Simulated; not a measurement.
System: YNi₂B₂C, space group I4/mmm (No. 139), 6 atoms in the cell.

```
Y Ni B C
1.0
    -1.75084    1.75084    5.16473
     1.75084   -1.75084    5.16473
     1.75084    1.75084   -5.16473
Y Ni B C
1 2 2 1
Cartesian
  0.0000 0.0000 5.1647
  0.0000 1.7508 2.5824
  1.7508 0.0000 2.5824
  0.0000 0.0000 1.4924
  0.0000 0.0000 8.8370
  0.0000 0.0000 0.0000
```

DFT PBEsol, scalar-relativistic, plane waves, PAW, no spin polarisation, 14×14×14 k mesh, 420 eV cutoff.

What does the calculation give for the electronic structure? The path is Γ–X–P–N–Γ–M–S|S0–Γ|X–R|G–M.

A metal: bands cross the Fermi level along this path. At Γ the nearest levels lie 0.55 eV below and 0.38 eV above the Fermi level. The density of states at the Fermi level isn't well fixed here: it changes fast, and within 0.3 eV it runs from 0.99 to 3.6 per eV and cell. Over the range shown, the centre of the Ni 3d weight lies 2.3 eV below the Fermi level, and about 90 % of the shell is filled.

The run has no spin polarisation, so a magnetic state may lie lower.

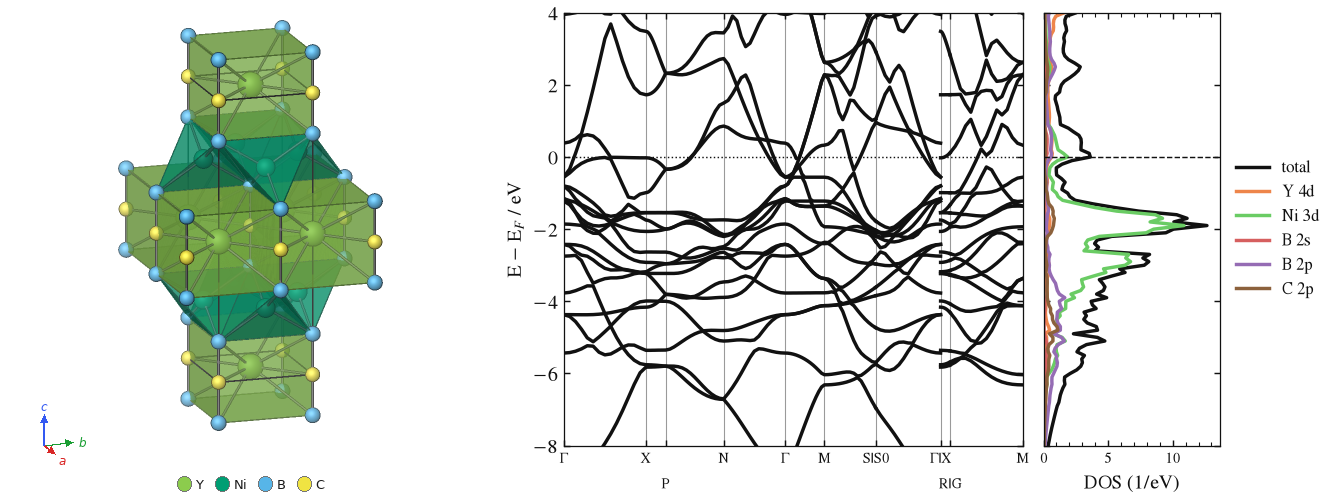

Band structure and density of states, beside the structure. Energies are counted from the Fermi level. The partial curves are projected on Löwdin-orthogonalised atomic shells.

Timing: a run of the PBEsol single point behind this (6 atoms in its input) took 90 s (wall time) on 2 threads of Arm Neoverse V2, with a peak memory of 1.3 GiB. Command: `dft run input.yaml --threads 2 --pin off --max-ram 5120MiB --backend cpu --events-out ev --progress --plain --runs-dir out`. The host was shared with other jobs. The program was a development build.
